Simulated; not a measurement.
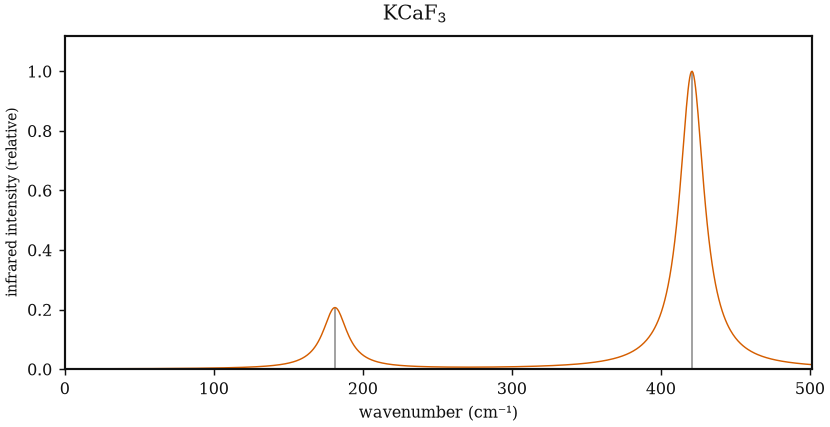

The picture above shows the infrared spectrum of the zone-centre phonons for KCaF₃, space group Pm-3m (No. 221). Lines are broadened by Lorentzians of 20 cm⁻¹ full width; the spectrum is scaled to its strongest line. These are zero-field (TO) frequencies; inactive modes don't show. Modes with imaginary frequency are left out of the spectrum.

Structure:
```yaml
crystal:
  lattice:
    - [4.40726, 0.00000, 0.00000]
    - [0.00000, 4.40726, 0.00000]
    - [0.00000, 0.00000, 4.40726]
  atoms:
    - { symbol: K, position: [0.50000, 0.50000, 0.50000] }
    - { symbol: Ca, position: [0.00000, 0.00000, 0.00000] }
    - { symbol: F, position: [0.00000, 0.50000, 0.00000] }
    - { symbol: F, position: [0.00000, 0.00000, 0.50000] }
    - { symbol: F, position: [0.50000, 0.00000, 0.00000] }
```

How it was computed, with an electronic-structure code: perturbation theory at the zone centre of a relaxed insulator, optical modes (intensities summed over a level), dielectric tensors and Born charges, a negative frequency is imaginary, spin-unpolarised plane waves. Level: PBEsol.

periodic directions 3; potentials PAW; wave cutoff 420 eV; k mesh 6×6×6.

Which are the strongest infrared lines?

Answer. The strongest infrared line is at 420.9 cm⁻¹, followed by 181.3 (21 % of it).

The computed values:

```json
{"frequency (cm⁻¹)": "-49.5", "degeneracy": "3", "infrared ((debye/Å)²/amu)": "7.54"}
{"frequency (cm⁻¹)": "55.3", "degeneracy": "3", "infrared ((debye/Å)²/amu)": "0"}
{"frequency (cm⁻¹)": "181.3", "degeneracy": "3", "infrared ((debye/Å)²/amu)": "3.55"}
{"frequency (cm⁻¹)": "420.9", "degeneracy": "3", "infrared ((debye/Å)²/amu)": "17.3"}
```

Timing: the PBEsol phonon run behind this took 26 s of wall time on 4 threads of Arm Neoverse V2, with a peak memory of 0.92 GiB. The command was `dft run input.yaml --threads 4 --pin off --max-ram 5529MiB --backend cpu --events-out ev --progress --plain --runs-dir out`. The host was shared, and the program was a development build.
